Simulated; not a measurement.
## Run report: InSe, geometry relaxation (part 1 of 2)

- system: InSe (8 atoms in the cell)
- method: DFT PBE+D3(BJ), scalar-relativistic, plane waves, PAW, no spin polarisation

The structure derives from a Materials Project entry. Figures and captions count atoms from 1; the log counts them from 0 in places.

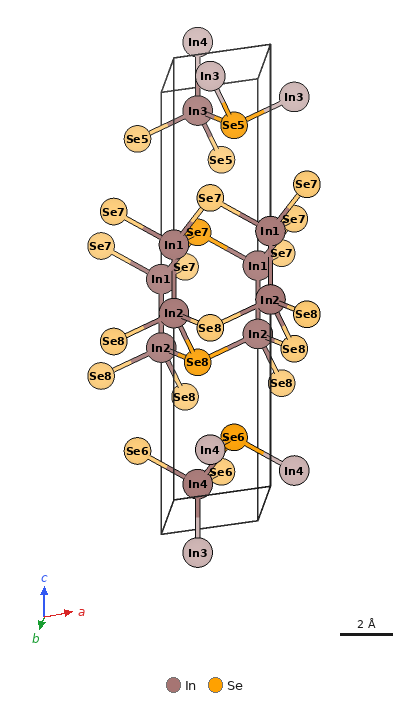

Figure 1. The structure as given in the input (ball-and-stick view of the cell of the calculation, seen at an oblique angle; neighbours outside the cell are drawn fainter; atoms are numbered from 1 in the order of the input). Near neighbours in the crystal (not all of them lie inside the picture): In has 1 In at 2.79 Å and 3 Se at 2.65 Å; Se has 3 In at 2.65 Å.

**Key numbers**

- outcome: converged
- space group (tolerance 0.01 Å): P-6m2 (187)
- electrons treated: 116
- free energy: −44274.1654 eV
- Fermi energy: 7.453 eV
- gap on the k-point mesh: 0.30 eV
- pressure: −0.01 GPa
- final volume: 234.43 Å³
- largest force (length of the vector) at the end: 0.003 eV/Å
- final cell: a = 4.036 Å, b = 4.036 Å, c = 16.622 Å, α = 90.00°, β = 90.00°, γ = 120.00°
- hardware: 2 threads of Intel Xeon (Granite Rapids), 192 GiB of memory available, shared host
- wall time: 1.8 min (CPU time 3.5 min)
- peak memory: 0.91 GiB

**The input**
```yaml
crystal:
  lattice:
    - [4.0473293151, 0.0, 0.0]
    - [-2.0236646576, 3.5050900044, 0.0]
    - [0.0, 0.0, 18.05206491]
  atoms:
    - { symbol: In, position: [0.0, 0.0, 0.57739368] }
    - { symbol: In, position: [0.0, 0.0, 0.42260632] }
    - { symbol: In, position: [0.33333333, 0.66666667, 0.92260951] }
    - { symbol: In, position: [0.33333333, 0.66666667, 0.07739049] }
    - { symbol: Se, position: [0.66666667, 0.33333333, 0.85300007] }
    - { symbol: Se, position: [0.66666667, 0.33333333, 0.14699993] }
    - { symbol: Se, position: [0.33333333, 0.66666667, 0.64701572] }
    - { symbol: Se, position: [0.33333333, 0.66666667, 0.35298428] }
basis:
  ecutwfc: 420
kpoints:
  mp_grid: { grid: [12, 12, 2] }
hamiltonian:
  xc: pbe
  dispersion: d3bj
scf:
  occupations: { method: gaussian, width: 0.02 }
output:
  forces: true
  stress: true
  eigenvalues: true
relax:
  adjacent_minimum: "off"
  f_tol: 0.005
  max_steps: 80
  cell: { stress_tol: 0.05 }
```

Command:
```bash
dft run input.yaml --threads 2 --pin off --max-ram 5120MiB --backend cpu --events-out ev --progress --plain --runs-dir out
```

**What the program printed**
```
Engine: dft, x86_64-unknown-linux-gnu
Pseudopotentials: kind: paw
Pseudopotential: In, paw, valence charge 13, recommended cutoff 420 eV (normal), In.paw
Pseudopotential: Se, paw, valence charge 16, recommended cutoff 420 eV (normal), Se.paw
Functional definition: PBE
  parameter kappa = 0.804
  parameter beta = 0.06672455060314922
  exchange = pbe_x(kappa = kappa, mu = beta*pi^2/3)
  correlation = pbe_c(beta = beta)
Crystal: 8 atoms, lattice volume = 256.091 Å³
Basis set: ecut = 420 eV, 4981 PW (Γ), exchange–correlation on 60×60×250 points (8 copies of the dense FFT grid, shifted against one another)
Bands: 70, of which v1, the nominal top of the filled ones, is band 58 counted from 1 (57 counted from 0)
Symmetry: 12 space group operations
Space group: P-6m2 (ITA 187), of the structure as read, at distance tolerance 6.4e-5 Å
k-points: 38 of 288 (time reversal used)
Non-local potential: In, projectors of the file, l = 0: 2, l = 1: 2, l = 2: 2, l = 3: 2
Non-local potential: Se, projectors of the file, l = 0: 2, l = 1: 2, l = 2: 3, l = 3: 1
PAW form: soft (Blöchl's): semilocal exchange-correlation on the pseudo side does not see the compensation charge
PAW one-centre angular grid: In, 590 points (default); XC on 64 Gauss nodes
PAW one-centre angular grid: Se, 590 points (default); XC on 64 Gauss nodes
Initial density: superposition of atomic densities (neutral atoms: chi_scale 0, normalization atom), corrected by the library's trained network
Initial wavefunctions: pseudopotential atomic-orbital guess
Functional: x = pbe(κ = 0.804, μ = 0.2195149727645171), c = pbe(β = 0.06672455060314922)
SCF iter   1: F=—  HF=-44274.029370 eV  |F-HF|=—  |Δ(HF+E_count)|=         —  Δρ=1.72e-3  dr2=1.27e-2  ethr=1.77e-3  ⟨swp⟩=6.3  Hψ=10423  notcnv=0
preconditioner: auto → Resta (q_TF=auto, 2.391 Å⁻¹)  ε∞=3.1  [insulator: Δε(μ)=0.724 eV  Ē_g=13.899 eV  σ=0.020 eV  W_gap=1.00  n_scr=66 (ndim 8)  ℏωp=20.2 eV  f_vac=0.164  D(μ)=0.00/eV (n_scr^D=0)  ε∞_Penn≈3.1]
SCF iter   2: F=—  HF=-44274.026017 eV  |F-HF|=—  |Δ(HF+E_count)|=   3.35e-3  Δρ=7.45e-4  dr2=1.60e-3  ethr=1.09e-5  ⟨swp⟩=2.0  Hψ=4691  notcnv=0  defer=284
SCF iter   3: F=—  HF=-44274.026191 eV  |F-HF|=—  |Δ(HF+E_count)|=   1.74e-4  Δρ=3.59e-4  dr2=3.91e-4  ethr=1.38e-6  ⟨swp⟩=2.6  Hψ=3892  notcnv=0  defer=284
SCF iter   4: F=—  HF=-44274.026374 eV  |F-HF|=—  |Δ(HF+E_count)|=   1.83e-4  Δρ=6.66e-5  dr2=1.53e-5  ethr=3.37e-7  ⟨swp⟩=2.0  Hψ=3060  notcnv=0  defer=284
SCF iter   5: F=—  HF=-44274.026367 eV  |F-HF|=—  |Δ(HF+E_count)|=   7.54e-6  Δρ=1.78e-5  dr2=1.43e-6  ethr=1.32e-8  ⟨swp⟩=2.1  Hψ=3791  notcnv=0  defer=284
SCF iter   6: F=—  HF=-44274.026368 eV  |F-HF|=—  |Δ(HF+E_count)|=   1.73e-6  Δρ=6.67e-6  dr2=1.59e-7  ethr=1.23e-9  ⟨swp⟩=2.0  Hψ=4580  notcnv=0  defer=284
SCF iter   7: F=-44274.026369 eV  HF=-44274.026369 eV  |F-HF|=1.43e-8  |Δ(HF+E_count)|=   9.82e-8  Δρ=2.22e-6  dr2=1.65e-8  ethr=8.62e-11  ⟨swp⟩=9.3  Hψ=11903  notcnv=0
SCF 1 converged in 7 iterations: F = -44274.026369 eV  dr2 = 1.65e-8
  greatest PAW one-centre occupation: 1.000 electrons in one spin orbital (limit 2), on the Se atom at site 6 (counted from 0), in its partial waves of l = 2
relax step   1: F+E_penalty+E_count = -44274.02636854 eV  Δ(F+E_penalty+E_count) = +0.000e0 eV  max|allowed force component| = 2.435e-1 eV/Å  Δτ_max = 0.0000 Å  P = -0.067 GPa  Ω = 256.091 Å³  (7 SCF iters, dr2 threshold 1.00e-7 eV, accepted)
Crystal: 8 atoms, lattice volume = 242.726 Å³
Basis set: ecut = 420 eV, 4763 PW (Γ), exchange–correlation on 60×60×250 points (8 copies of the dense FFT grid, shifted against one another)
Initial density: handed on by an earlier stage of this run
Initial wavefunctions: those handed on with the density
iter 1 solved again at ethr=5.43e-4 eV; its pass at ethr=3.10e-3 eV (dr2=6.30e-1 eV) is discarded
SCF iter   1: F=—  HF=-44274.249402 eV  |F-HF|=—  |Δ(HF+E_count)|=         —  Δρ=1.25e-2  dr2=6.34e-1  ethr=5.43e-4  ⟨swp⟩=2.0  Hψ=11865  notcnv=0
preconditioner: auto → Resta (q_TF=auto, 2.412 Å⁻¹)  ε∞=3.2  [insulator: Δε(μ)=0.642 eV  Ē_g=13.894 eV  σ=0.020 eV  W_gap=1.00  n_scr=66 (ndim 8)  ℏωp=20.8 eV  f_vac=0.092  D(μ)=0.00/eV (n_scr^D=0)  ε∞_Penn≈3.2]
SCF iter   2: F=—  HF=-44274.095059 eV  |F-HF|=—  |Δ(HF+E_count)|=   1.54e-1  Δρ=5.41e-3  dr2=5.57e-2  ethr=5.43e-4  ⟨swp⟩=3.1  Hψ=3915  notcnv=0
SCF iter   3: F=—  HF=-44274.082134 eV  |F-HF|=—  |Δ(HF+E_count)|=   1.29e-2  Δρ=2.13e-3  dr2=8.43e-3  ethr=4.80e-5  ⟨swp⟩=4.1  Hψ=5725  notcnv=0
SCF iter   4: F=—  HF=-44274.082848 eV  |F-HF|=—  |Δ(HF+E_count)|=   7.14e-4  Δρ=5.76e-4  dr2=8.77e-4  ethr=7.26e-6  ⟨swp⟩=2.2  Hψ=5180  notcnv=0  defer=67
SCF iter   5: F=—  HF=-44274.083230 eV  |F-HF|=—  |Δ(HF+E_count)|=   3.82e-4  Δρ=1.38e-4  dr2=6.73e-5  ethr=7.56e-7  ⟨swp⟩=2.0  Hψ=4933  notcnv=0  defer=67
SCF iter   6: F=—  HF=-44274.083232 eV  |F-HF|=—  |Δ(HF+E_count)|=   2.40e-6  Δρ=5.24e-5  dr2=1.30e-5  ethr=5.80e-8  ⟨swp⟩=2.0  Hψ=4797  notcnv=0  defer=67
SCF iter   7: F=—  HF=-44274.083252 eV  |F-HF|=—  |Δ(HF+E_count)|=   1.93e-5  Δρ=2.06e-5  dr2=1.37e-6  ethr=1.12e-8  ⟨swp⟩=3.0  Hψ=4877  notcnv=0  defer=67
SCF iter   8: F=-44274.083254 eV  HF=-44274.083254 eV  |F-HF|=8.75e-8  |Δ(HF+E_count)|=   2.08e-6  Δρ=5.02e-6  dr2=1.68e-7  ethr=6.90e-10  ⟨swp⟩=7.1  Hψ=10336  notcnv=0
SCF 2 converged in 8 iterations: F = -44274.083254 eV  dr2 = 1.68e-7
relax step   2: F+E_penalty+E_count = -44274.08325396 eV  Δ(F+E_penalty+E_count) = -5.689e-2 eV  max|allowed force component| = 2.880e-1 eV/Å  Δτ_max = 0.1932 Å  P = -0.970 GPa  Ω = 242.726 Å³  energy of the carried Pulay correction = +2.370e-3 eV  (8 SCF iters, dr2 threshold 8.00e-7 eV, accepted)
Crystal: 8 atoms, lattice volume = 237.753 Å³
Basis set: ecut = 420 eV, 4677 PW (Γ), exchange–correlation on 60×60×250 points (8 copies of the dense FFT grid, shifted against one another)
iter 1 solved again at ethr=1.43e-5 eV; its pass at ethr=3.10e-3 eV (dr2=1.66e-2 eV) is discarded
SCF iter   1: F=—  HF=-44274.154225 eV  |F-HF|=—  |Δ(HF+E_count)|=         —  Δρ=3.25e-3  dr2=1.65e-2  ethr=1.43e-5  ⟨swp⟩=3.3  Hψ=13918  notcnv=0
preconditioner: auto → Resta (q_TF=auto, 2.421 Å⁻¹)  ε∞=3.3  [insulator: Δε(μ)=0.528 eV  Ē_g=13.904 eV  σ=0.020 eV  W_gap=1.00  n_scr=66 (ndim 8)  ℏωp=21.0 eV  f_vac=0.081  D(μ)=0.00/eV (n_scr^D=0)  ε∞_Penn≈3.3]
SCF iter   2: F=—  HF=-44274.150103 eV  |F-HF|=—  |Δ(HF+E_count)|=   4.12e-3  Δρ=1.52e-3  dr2=2.60e-3  ethr=1.43e-5  ⟨swp⟩=3.9  Hψ=4704  notcnv=0
SCF iter   3: F=—  HF=-44274.149860 eV  |F-HF|=—  |Δ(HF+E_count)|=   2.43e-4  Δρ=3.86e-4  dr2=3.85e-4  ethr=2.24e-6  ⟨swp⟩=2.0  Hψ=4470  notcnv=0
SCF iter   4: F=—  HF=-44274.149885 eV  |F-HF|=—  |Δ(HF+E_count)|=   2.49e-5  Δρ=1.26e-4  dr2=5.26e-5  ethr=3.32e-7  ⟨swp⟩=2.0  Hψ=4864  notcnv=0
SCF iter   5: F=—  HF=-44274.149900 eV  |F-HF|=—  |Δ(HF+E_count)|=   1.51e-5  Δρ=3.69e-5  dr2=3.91e-6  ethr=4.53e-8  ⟨swp⟩=2.0  Hψ=4864  notcnv=0
SCF iter   6: F=-44274.149907 eV  HF=-44274.149906 eV  |F-HF|=1.36e-6  |Δ(HF+E_count)|=   5.93e-6  Δρ=1.32e-5  dr2=6.93e-7  ethr=6.90e-10  ⟨swp⟩=7.4  Hψ=12230  notcnv=0
the search or the solves at the SCF's close seem to have found levels that the self-consistency loop had missed (the run counts 1). By its estimate they hold under 1e-12 electrons; where the run keeps them, the occupations were computed again with them
SCF 3 converged in 6 iterations: F = -44274.149907 eV  dr2 = 6.93e-7
  greatest PAW one-centre occupation: 1.000 electrons in one spin orbital (limit 2), on the Se atom at site 7 (counted from 0), in its partial waves of l = 2
relax step   3: F+E_penalty+E_count = -44274.14990717 eV  Δ(F+E_penalty+E_count) = -6.665e-2 eV  max|allowed force component| = 1.073e-1 eV/Å  Δτ_max = 0.0347 Å  P = -0.356 GPa  Ω = 237.753 Å³  energy of the carried Pulay correction = +3.308e-3 eV  (6 SCF iters, dr2 threshold 8.00e-7 eV, accepted)
Crystal: 8 atoms, lattice volume = 231.016 Å³
Basis set: ecut = 420 eV, 4543 PW (Γ), exchange–correlation on 60×60×250 points (8 copies of the dense FFT grid, shifted against one another)
iter 1 solved again at ethr=4.31e-5 eV; its pass at ethr=3.10e-3 eV (dr2=4.99e-2 eV) is discarded
SCF iter   1: F=—  HF=-44274.177710 eV  |F-HF|=—  |Δ(HF+E_count)|=         —  Δρ=5.19e-3  dr2=4.99e-2  ethr=4.31e-5  ⟨swp⟩=3.4  Hψ=14245  notcnv=0
preconditioner: auto → Resta (q_TF=auto, 2.432 Å⁻¹)  ε∞=3.3  [insulator: Δε(μ)=0.233 eV  Ē_g=13.956 eV  σ=0.020 eV  W_gap=1.00  n_scr=66 (ndim 8)  ℏωp=21.3 eV  f_vac=0.067  D(μ)=0.00/eV (n_scr^D=0)  ε∞_Penn≈3.3]
SCF iter   2: F=—  HF=-44274.164739 eV  |F-HF|=—  |Δ(HF+E_count)|=   1.30e-2  Δρ=2.37e-3  dr2=5.99e-3  ethr=4.30e-5  ⟨swp⟩=3.7  Hψ=4806  notcnv=0
SCF iter   3: F=—  HF=-44274.164061 eV  |F-HF|=—  |Δ(HF+E_count)|=   6.78e-4  Δρ=6.47e-4  dr2=7.14e-4  ethr=5.16e-6  ⟨swp⟩=2.0  Hψ=5321  notcnv=0
SCF iter   4: F=—  HF=-44274.164225 eV  |F-HF|=—  |Δ(HF+E_count)|=   1.64e-4  Δρ=2.22e-4  dr2=1.13e-4  ethr=6.15e-7  ⟨swp⟩=2.0  Hψ=5275  notcnv=0
SCF iter   5: F=—  HF=-44274.164291 eV  |F-HF|=—  |Δ(HF+E_count)|=   6.59e-5  Δρ=5.18e-5  dr2=7.55e-6  ethr=9.74e-8  ⟨swp⟩=2.1  Hψ=4858  notcnv=0
SCF iter   6: F=—  HF=-44274.164302 eV  |F-HF|=—  |Δ(HF+E_count)|=   1.11e-5  Δρ=1.73e-5  dr2=1.33e-6  ethr=6.51e-9  ⟨swp⟩=2.0  Hψ=4864  notcnv=0
SCF iter   7: F=-44274.164305 eV  HF=-44274.164304 eV  |F-HF|=1.69e-7  |Δ(HF+E_count)|=   2.72e-6  Δρ=6.44e-6  dr2=1.41e-7  ethr=6.90e-10  ⟨swp⟩=7.7  Hψ=12407  notcnv=0
SCF 4 converged in 7 iterations: F = -44274.164305 eV  dr2 = 1.41e-7
relax step   4: F+E_penalty+E_count = -44274.16430452 eV  Δ(F+E_penalty+E_count) = -1.440e-2 eV  max|allowed force component| = 3.765e-2 eV/Å  Δτ_max = 0.0666 Å  P = +0.268 GPa  Ω = 231.016 Å³  energy of the carried Pulay correction = +4.633e-3 eV  (7 SCF iters, dr2 threshold 8.00e-7 eV, accepted)
Crystal: 8 atoms, lattice volume = 235.243 Å³
Basis set: ecut = 420 eV, 4591 PW (Γ), exchange–correlation on 60×60×250 points (8 copies of the dense FFT grid, shifted against one another)
iter 1 solved again at ethr=2.75e-5 eV; its pass at ethr=3.10e-3 eV (dr2=3.19e-2 eV) is discarded
SCF iter   1: F=—  HF=-44274.176057 eV  |F-HF|=—  |Δ(HF+E_count)|=         —  Δρ=3.11e-3  dr2=3.20e-2  ethr=2.75e-5  ⟨swp⟩=3.1  Hψ=13232  notcnv=0
preconditioner: auto → Resta (q_TF=auto, 2.425 Å⁻¹)  ε∞=3.3  [insulator: Δε(μ)=0.341 eV  Ē_g=13.898 eV  σ=0.020 eV  W_gap=1.00  n_scr=66 (ndim 8)  ℏωp=21.1 eV  f_vac=0.083  D(μ)=0.00/eV (n_scr^D=0)  ε∞_Penn≈3.3]
SCF iter   2: F=—  HF=-44274.168268 eV  |F-HF|=—  |Δ(HF+E_count)|=   7.79e-3  Δρ=1.36e-3  dr2=2.61e-3  ethr=2.75e-5  ⟨swp⟩=3.1  Hψ=3961  notcnv=0
SCF iter   3: F=—  HF=-44274.167905 eV  |F-HF|=—  |Δ(HF+E_count)|=   3.63e-4  Δρ=4.23e-4  dr2=2.63e-4  ethr=2.25e-6  ⟨swp⟩=2.1  Hψ=5209  notcnv=0
SCF iter   4: F=—  HF=-44274.168005 eV  |F-HF|=—  |Δ(HF+E_count)|=   9.98e-5  Δρ=1.42e-4  dr2=4.39e-5  ethr=2.26e-7  ⟨swp⟩=2.0  Hψ=5038  notcnv=0
SCF iter   5: F=—  HF=-44274.168043 eV  |F-HF|=—  |Δ(HF+E_count)|=   3.78e-5  Δρ=3.57e-5  dr2=3.78e-6  ethr=3.78e-8  ⟨swp⟩=2.0  Hψ=4864  notcnv=0
SCF iter   6: F=—  HF=-44274.168047 eV  |F-HF|=—  |Δ(HF+E_count)|=   3.79e-6  Δρ=1.24e-5  dr2=7.02e-7  ethr=3.26e-9  ⟨swp⟩=2.0  Hψ=4864  notcnv=0
SCF iter   7: F=-44274.168048 eV  HF=-44274.168048 eV  |F-HF|=9.20e-8  |Δ(HF+E_count)|=   1.43e-6  Δρ=4.83e-6  dr2=8.72e-8  ethr=2.48e-10  ⟨swp⟩=7.4  Hψ=12325  notcnv=0
SCF 5 converged in 7 iterations: F = -44274.168048 eV  dr2 = 8.72e-8
relax step   5: F+E_penalty+E_count = -44274.16804803 eV  Δ(F+E_penalty+E_count) = -3.744e-3 eV  max|allowed force component| = 2.636e-2 eV/Å  Δτ_max = 0.0457 Å  P = +0.006 GPa  Ω = 235.243 Å³  energy of the carried Pulay correction = +3.795e-3 eV  (7 SCF iters, dr2 threshold 2.88e-7 eV, accepted)
Crystal: 8 atoms, lattice volume = 234.434 Å³
iter 1 solved again at ethr=1.60e-6 eV; its pass at ethr=3.10e-3 eV (dr2=1.85e-3 eV) is discarded
SCF iter   1: F=—  HF=-44274.169146 eV  |F-HF|=—  |Δ(HF+E_count)|=         —  Δρ=7.79e-4  dr2=1.81e-3  ethr=1.60e-6  ⟨swp⟩=3.0  Hψ=11068  notcnv=0
preconditioner: auto → Resta (q_TF=auto, 2.426 Å⁻¹)  ε∞=3.3  [insulator: Δε(μ)=0.290 eV  Ē_g=13.915 eV  σ=0.020 eV  W_gap=1.00  n_scr=66 (ndim 8)  ℏωp=21.1 eV  f_vac=0.077  D(μ)=0.00/eV (n_scr^D=0)  ε∞_Penn≈3.3]
SCF iter   2: F=—  HF=-44274.168691 eV  |F-HF|=—  |Δ(HF+E_count)|=   4.55e-4  Δρ=3.30e-4  dr2=1.56e-4  ethr=1.56e-6  ⟨swp⟩=2.0  Hψ=3469  notcnv=0
SCF iter   3: F=—  HF=-44274.168659 eV  |F-HF|=—  |Δ(HF+E_count)|=   3.25e-5  Δρ=1.07e-4  dr2=1.74e-5  ethr=1.35e-7  ⟨swp⟩=2.0  Hψ=4864  notcnv=0
SCF iter   4: F=—  HF=-44274.168641 eV  |F-HF|=—  |Δ(HF+E_count)|=   1.81e-5  Δρ=3.40e-5  dr2=2.49e-6  ethr=1.50e-8  ⟨swp⟩=2.0  Hψ=4864  notcnv=0
SCF iter   5: F=—  HF=-44274.168642 eV  |F-HF|=—  |Δ(HF+E_count)|=   1.74e-6  Δρ=1.03e-5  dr2=2.55e-7  ethr=2.15e-9  ⟨swp⟩=2.0  Hψ=4864  notcnv=0
SCF iter   6: F=-44274.168643 eV  HF=-44274.168642 eV  |F-HF|=4.54e-8  |Δ(HF+E_count)|=   2.11e-7  Δρ=2.65e-6  dr2=3.50e-8  ethr=3.74e-11  ⟨swp⟩=6.8  Hψ=11407  notcnv=0
SCF 6 converged in 6 iterations: F = -44274.168643 eV  dr2 = 3.50e-8
relax step   6: F+E_penalty+E_count = -44274.16864253 eV  Δ(F+E_penalty+E_count) = -5.945e-4 eV  max|allowed force component| = 2.763e-3 eV/Å  Δτ_max = 0.0121 Å  P = -0.001 GPa  Ω = 234.434 Å³  energy of the carried Pulay correction = +3.953e-3 eV  (6 SCF iters, dr2 threshold 4.34e-8 eV, accepted)
Basis set: ecut = 420 eV, 4591 PW (Γ), exchange–correlation on 54×54×240 points (8 copies of the dense FFT grid, shifted against one another)
Initial wavefunctions: pseudopotential atomic-orbital guess (no wavefunctions were taken with the density)
iter 1 solved again at ethr=1.55e-7 eV; its pass at ethr=3.10e-3 eV (dr2=1.79e-4 eV) is discarded
SCF iter   1: F=—  HF=-44274.165350 eV  |F-HF|=—  |Δ(HF+E_count)|=         —  Δρ=1.20e-4  dr2=5.88e-6  ethr=1.55e-7  ⟨swp⟩=3.4  Hψ=17077  notcnv=0
preconditioner: auto → Resta (q_TF=auto, 2.426 Å⁻¹)  ε∞=3.3  [insulator: Δε(μ)=0.299 eV  Ē_g=13.912 eV  σ=0.020 eV  W_gap=1.00  n_scr=66 (ndim 8)  ℏωp=21.1 eV  f_vac=0.078  D(μ)=0.00/eV (n_scr^D=0)  ε∞_Penn≈3.3]
SCF iter   2: F=—  HF=-44274.165426 eV  |F-HF|=—  |Δ(HF+E_count)|=   7.55e-5  Δρ=5.87e-5  dr2=1.38e-6  ethr=5.07e-9  ⟨swp⟩=2.7  Hψ=5253  notcnv=0
SCF iter   3: F=—  HF=-44274.165428 eV  |F-HF|=—  |Δ(HF+E_count)|=   1.95e-6  Δρ=1.35e-5  dr2=9.62e-8  ethr=1.19e-9  ⟨swp⟩=2.0  Hψ=4104  notcnv=0
SCF iter   4: F=—  HF=-44274.165428 eV  |F-HF|=—  |Δ(HF+E_count)|=   1.13e-7  Δρ=8.30e-7  dr2=2.96e-9  ethr=8.30e-11  ⟨swp⟩=2.9  Hψ=4621  notcnv=0
SCF iter   5: F=—  HF=-44274.165428 eV  |F-HF|=—  |Δ(HF+E_count)|=  3.27e-10  Δρ=4.36e-7  dr2=5.97e-10  ethr=2.55e-12  ⟨swp⟩=2.0  Hψ=4864  notcnv=0
SCF iter   6: F=—  HF=-44274.165428 eV  |F-HF|=—  |Δ(HF+E_count)|=  7.28e-10  Δρ=1.67e-7  dr2=1.90e-10  ethr=1.00e-12  ⟨swp⟩=2.0  Hψ=3149  notcnv=0
SCF iter   7: F=-44274.165428 eV  HF=-44274.165428 eV  |F-HF|=2.91e-11  |Δ(HF+E_count)|=  2.69e-10  Δρ=5.35e-8  dr2=1.23e-11  ethr=1.00e-12  ⟨swp⟩=4.0  Hψ=7752  notcnv=0
SCF 7 converged in 7 iterations: F = -44274.165428 eV  dr2 = 1.23e-11
relax step   7: F+E_penalty+E_count = -44274.16542764 eV  Δ(F+E_penalty+E_count) = +3.215e-3 eV  max|allowed force component| = 2.646e-3 eV/Å  Δτ_max = 0.0000 Å  P = -0.007 GPa  Ω = 234.434 Å³  stress off target by 1.86e-2 GPa  SCF on the basis re-selected at this cell (its energy is not comparable with the rows above)  (7 SCF iters)
```

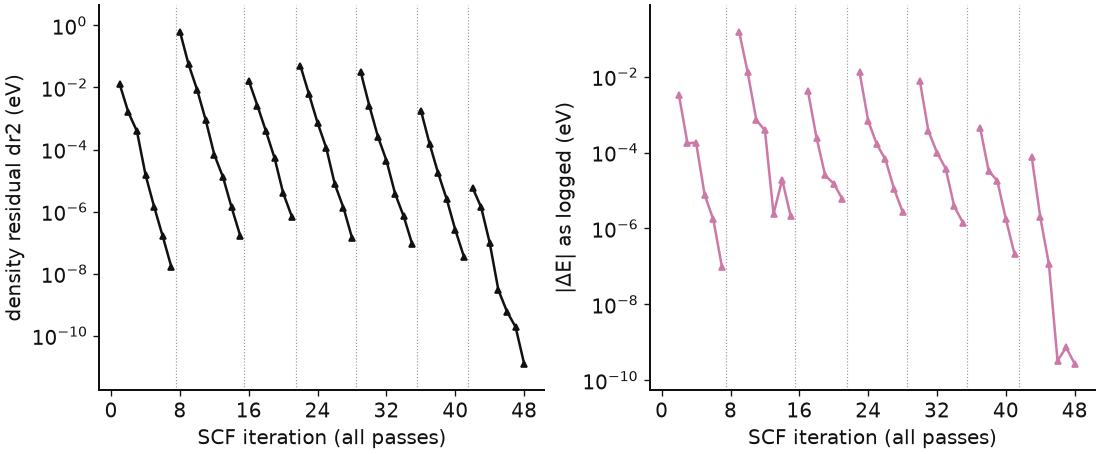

Figure 2. Convergence of the self-consistent field: density residual dr2 and size of the energy change against the SCF iteration. The dotted lines part the SCF passes of the relaxation: geometry steps, rejected trials and re-solves on a re-selected basis. The 7 passes take 6 to 8 iterations each, 48 in all.
